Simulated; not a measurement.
```xyz
8
Lattice="6.6454 0.0000 0.0000 0.0000 3.7311 0.0000 0.0000 0.0000 4.8149" Properties=species:S:1:pos:R:3 pbc="T T T"
Ti    4.4930    0.9328    1.7843
Ti    2.1524    2.7983    3.0305
Ti    5.4751    2.7983    4.1918
Ti    1.1703    0.9328    0.6231
Si    3.6159    0.9328    4.1101
Si    3.0295    2.7983    0.7048
Si    6.3522    2.7983    1.7027
Si    0.2932    0.9328    3.1122
```

Space group Pnma; a structure from a database of computed crystals, not necessarily the ambient phase; changed on purpose from its base cell (strain +0.030 along x and y, -0.030 along z, atoms carried along); not relaxed (largest force 0.4 eV/Å); computed pressure about −3 GPa in this cell; computed without spin polarisation.

These are results of DFT PBEsol, scalar-relativistic, plane waves, PAW, not measurements.

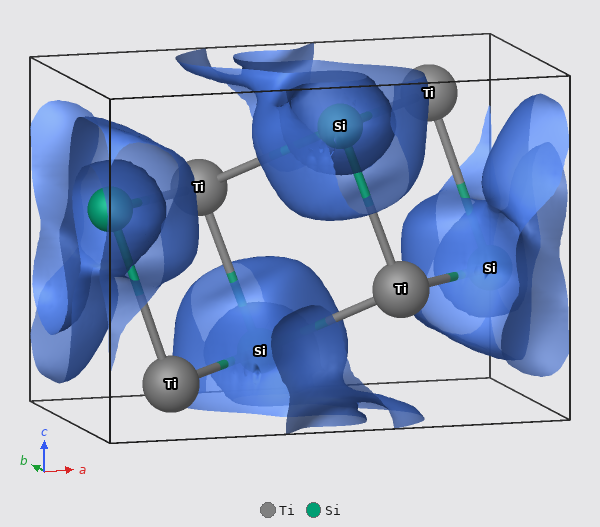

TiSi. Isosurface of the electron localisation function at 0.65 (blue), seen slightly off an axis. Core shells and regions of very low density are left out. Sticks mark near contacts.

Question: Identify the bonds, lone pairs and shells in this picture.

Answer: The surface consists of channels that run through the cell in one direction, counted in one cell of 8 atoms. Regions shared between cells count once.

Values along some short contacts:
Si–Si (2.41 Å): the ELF peaks at about 0.75 between the atoms. Ti–Si (2.49 Å): the ELF peaks at about 0.75 in the valence shell of Si, 0.9 Å from its nucleus, and is about 0.35 at the midpoint.

Timing: the PBEsol single point behind this (8 atoms in its input) took 23 s of wall time on 2 threads of Intel Xeon Platinum 8259CL (Skylake/Cascade Lake), with a peak memory of 0.77 GiB. Launch command: `dft run input.yaml --threads 2 --pin off --max-ram 5120MiB --backend cpu --events-out ev --progress --plain --runs-dir out`. The host was shared with other jobs. The program was a development build.
